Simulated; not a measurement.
HgTe: several calculations on one system

Part 1: Relaxation

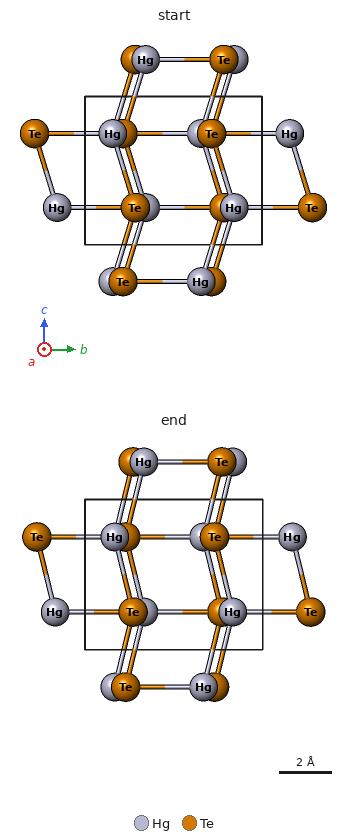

The structure of crystalline HgTe (set up in Cmcm) before (top) and after (bottom) a relaxation, at one scale.

A ball-and-stick model of the conventional cell (2 times the calculation's cell), seen along the a axis. Lengths and directions refer to the drawn axes.

The calculation used DFT PBE, scalar-relativistic, plane waves, PAW.

Input file:
```yaml
crystal:
  lattice:
    - [2.992518, -3.466929, 0.0]
    - [2.992518, 3.466929, 0.0]
    - [0.0, 0.0, 5.798157]
  atoms:
    - { symbol: Hg, position: [0.34305, 0.65695, 0.75] }
    - { symbol: Hg, position: [0.65695, 0.34305, 0.25] }
    - { symbol: Te, position: [0.784809, 0.215191, 0.75] }
    - { symbol: Te, position: [0.215191, 0.784809, 0.25] }
basis:
  ecutwfc: 420
kpoints:
  mp_grid: { grid: [10, 10, 8] }
hamiltonian:
  xc: pbe
scf:
  occupations: { method: gaussian, width: 0.1 }
output:
  forces: true
  stress: true
  eigenvalues: true
relax:
  adjacent_minimum: "off"
  f_tol: 0.005
  max_steps: 80
  cell: { stress_tol: 0.05 }
```

Run as
```bash
dft run input.yaml --threads 1 --pin off --max-ram 2560MiB --backend cpu --events-out ev --progress --plain --runs-dir out
```

> Describe what moved and what it gained.

After 5 accepted moves (6 points after the start) the energy has fallen by 1.5 meV per atom. The largest force component goes from 0.041 to 0.0026 eV/Å. Pressure: −0.23 GPa at the start and 0.00 GPa at the end. The SCF was repeated once at an unchanged geometry on a basis and grid sized afresh for the cell, which shifted the energy by 0.1 meV per atom at most. The largest moves relative to the cell, 0.098 Å, are those of Te3 and Te4. Te4 goes along −b. By element the largest moves are Te 0.098 Å, Hg 0.077 Å. The volume changes by +0.8 %, with a 5.985 → 5.933 Å (−0.9 %), b 6.934 → 6.957 Å (+0.3 %), c 5.798 → 5.878 Å (+1.4 %). Some distances before and after: Hg1–Te3 3.020 → 2.997 Å, Hg1–Te3 (another image) 3.063 → 3.053 Å, Hg1–Te4 3.032 → 3.025 Å. Among the angles between lasting bonds that change: Hg2–Te3–Hg2 146.0° → 152.7°, Te4–Hg1–Te4 146.0° → 152.7°, Te3–Hg1–Te4 107.0° → 103.7°. The space group stays Cmcm (No. 63).

Part 2: Scan

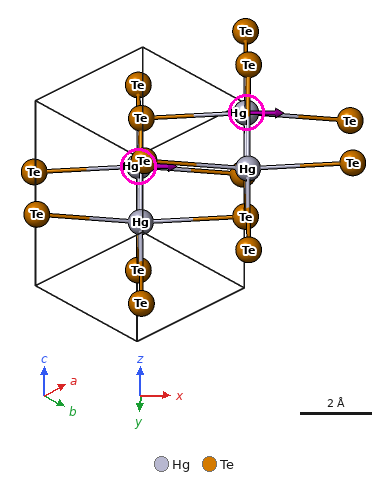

Energy scan for solid HgTe (Cmcm), in which Hg1 (one in each cell of 4 atoms) is moved along Cartesian [1 0 0], all else fixed. The picture shows the reference cell. The purple arrows give the direction of positive displacement. The ringed atoms are those of the scanned coordinate. The picture is a ball-and-stick view of the cell of the calculation, repeated 2 × 1 × 1 with one cell outlined, seen from a free direction.

These are results of DFT PBE, scalar-relativistic, plane waves, PAW, not measurements. (plane-wave cutoff 420 eV; k-point mesh 10 × 10 × 8; occupations gaussian; smearing width 0.15 eV; no spin polarisation). Energies (free energies at the smearing named) are counted from the relaxed crystal.

```
Hg Te
1.0
     2.96643   -3.47839    0.00000
     2.96643    3.47839    0.00000
     0.00000    0.00000    5.87818
Hg Te
2 2
Cartesian
  2.9664 1.1691 4.4086
  2.9664 -1.1691 1.4695
  2.9664 -1.8836 4.4086
  2.9664 1.8836 1.4695
```

Q: Predict the energy profile (the displacement: −0.20, −0.12, 0.00, 0.08, 0.16 Å).

A:
```tsv
displacement (Å)	energy change (meV/cell)
−0.20	54.8
−0.12	18.8
0.00	0.0
0.08	8.2
0.16	34.2
```

Of the computed points the lowest is at the displacement 0.00 Å, 0.0 meV/cell. At the ends of the scan the energy is 54.8 meV/cell (−0.20 Å) and 34.2 meV/cell (0.16 Å). A fit over the points gives a curvature at zero of about 2.7 eV/Å². At the highest point the shortest interatomic distance is 2.80 Å, against 3.00 Å in the reference. The distortion takes the space group from Cmcm to Pm.

Part 3: Scan

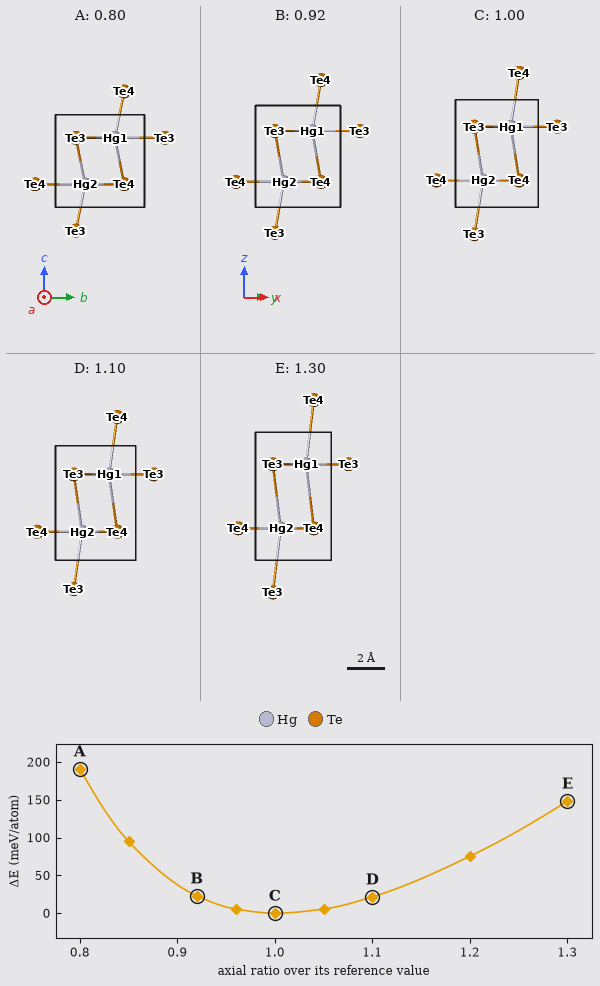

A crystal of HgTe (Cmcm): the ratio of the cell's length along z to its lengths across, counted as 1 for the reference, is changed at fixed volume (a c/a path), with the atoms kept at their fractional coordinates. x, y and z are the Cartesian axes of the input. The lettered frames are marked on the plot. Style: ball-and-stick. Shown: the cell of the calculation, along the a axis.

The calculation used DFT PBE, scalar-relativistic, plane waves, PAW. (plane-wave cutoff 420 eV; k-point mesh 12 × 12 × 10; occupations gaussian; smearing width 0.15 eV; no spin polarisation). Energies (free energies at the smearing named) are counted from the relaxed crystal.

### Read off the main features of the energy profile.

Of the computed points the lowest is at the relative ratio 1.00, 0.0 meV/atom. The distortion keeps the space group Cmcm. At the relative ratio 1.30 the cell of the drawing goes a 4.572 → 4.189 Å, b 4.572 → 4.189 Å, c 5.878 → 7.002 Å.

The computed points:

```csv
axial ratio over its reference value,ΔE (meV/atom)
0.80,191.1
0.85,94.9
0.92,23.0
0.96,5.5
1.00,0.0
1.05,5.5
1.10,21.6
1.20,75.3
1.30,148.5
```

Wall-clock times with 4 atoms in the input, where recorded: PBE single point (14 runs), 17 to 43 s each; PBE cell relaxation, 93 s. They ran on one thread of AMD EPYC 9R45 (Zen 5). This isn't a like-for-like benchmark. The hosts were shared, so the times are rough. The program was a development build.
